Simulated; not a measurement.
System: MgS, space group Fm-3m (No. 225).

Starting cell:
```yaml
crystal:
  lattice:
    - [0.00000, 2.60165, 2.60165]
    - [2.60165, 0.00000, 2.60165]
    - [2.60165, 2.60165, 0.00000]
  atoms:
    - { symbol: Mg, position: [0.00000, 0.00000, 0.00000] }
    - { symbol: S, position: [0.50000, 0.50000, 0.50000] }
```

Computed with an electronic-structure code: deformation of a crystal at fixed volume, lengths along the axis scaled against those across it, fractional coordinates fixed, by plane-wave density functional theory with PAW datasets, free energies less that of the undisturbed cell, pressure positive in compression; scalar-relativistic. Level: PBEsol, no spin polarisation.

wave cutoff 420 eV; k mesh 8×8×8; occupations Gaussian; smearing width 0.05 eV; k shift (0, 0, 0) (mesh steps); start as given; path trigonal; axis direction (0.5774, 0.5774, 0.5774) (Cartesian unit vector).

Predict the energy change, pressure and gap on the k mesh against relative axial ratio. The relative axial ratio takes the values 0.50, 0.60, 0.71, 0.85, 0.93, 1.00, 1.08, 1.20, 1.41, 1.70, 2.00.

The energy change is 601 meV/atom at relative axial ratio 0.50 and 1541 meV/atom at 2.00; the lowest computed point is at relative axial ratio 1.00 (0 meV/atom), and no other minimum shows. The pressure rises from −2.211 GPa at relative axial ratio 0.50 to 1.452 GPa at 2.00, and changes sign near 1.35. The gap on the k mesh is closed at 4 of the 11 points and is largest, 2.702 eV, at 1.00.

```
axial ratio relative to the start  energy change (meV/atom)  pressure (GPa)  gap on the k mesh (eV)
                             0.50                       601          -2.211                   0.000
                             0.60                       526          -1.404                   0.006
                             0.71                       320          -1.004                   0.561
                             0.85                        90          -0.933                   1.542
                             0.93                        19          -0.933                   2.207
                             1.00                         0          -0.935                   2.702
                             1.08                        25          -0.923                   2.343
                             1.20                       149          -0.791                   1.558
                             1.41                       581           0.312                   0.000
                             1.70                      1190           1.095                   0.000
                             2.00                      1541           1.452                   0.000
```

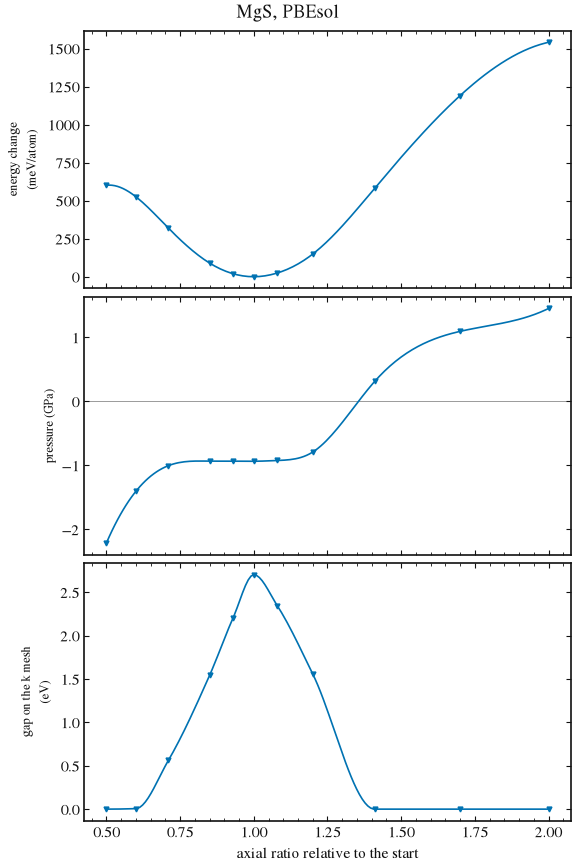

Caveats: gap closes along the scan on a mesh chosen for the insulator; reference crystal is not relaxed.

Run times: 11 of the runs behind this (PBEsol single point; inputs of 2 atoms) needed 0.59 to 1.1 s of wall time each (median 0.87 s), on one thread (processor not recorded). Launch command: `dft run input.yaml --threads 1 --pin off --max-ram 1228MiB --backend cpu --events-out ev --progress --plain --runs-dir out`. The program was a development build.
